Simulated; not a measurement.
LaSb

```xyz
8
Lattice="6.5326 0.0000 0.0000 0.0000 6.5326 0.0000 0.0000 0.0000 6.5326" Properties=species:S:1:pos:R:3 pbc="T T T"
La    0.0000    0.0000    0.0000
La    3.2663    3.2663    0.0000
La    3.2663    0.0000    3.2663
La    0.0000    3.2663    3.2663
Sb    3.2663    0.0000    0.0000
Sb    0.0000    3.2663    0.0000
Sb    0.0000    0.0000    3.2663
Sb    3.2663    3.2663    3.2663
```

Space group Fm-3m; started from the measured structure prototype, which need not be the ambient phase.

Method: DFT, HSE06, plane waves, PAW.

> Predict the valence pseudo-density and electron localisation function between the atoms.

La–Sb (3.27 Å): ρ is about 0.2 e/Å³ halfway; the ELF peaks at about 0.60 in the valence shell of Sb, 1.3 Å from its nucleus, and drops to about 0.20 between the two atoms.

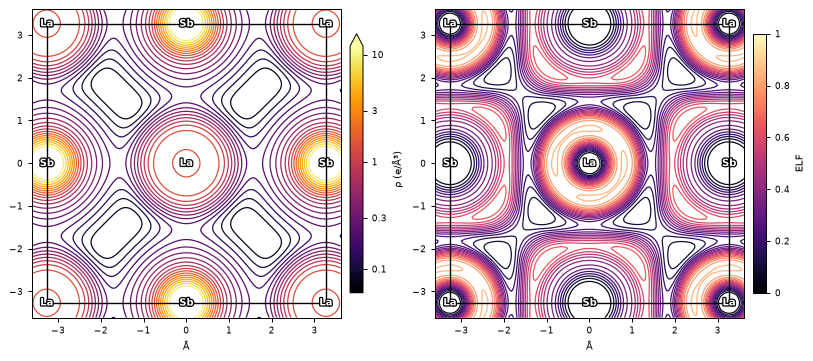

Computed valence pseudo-density and electron localisation function on the (010) plane of the conventional cell, in this order. 

The HSE06 relaxation behind this (2 atoms in its input) took 52 s on 2 threads of Arm Neoverse V2, with a peak memory of 0.95 GiB. The host was shared with other jobs. The program was a development build.
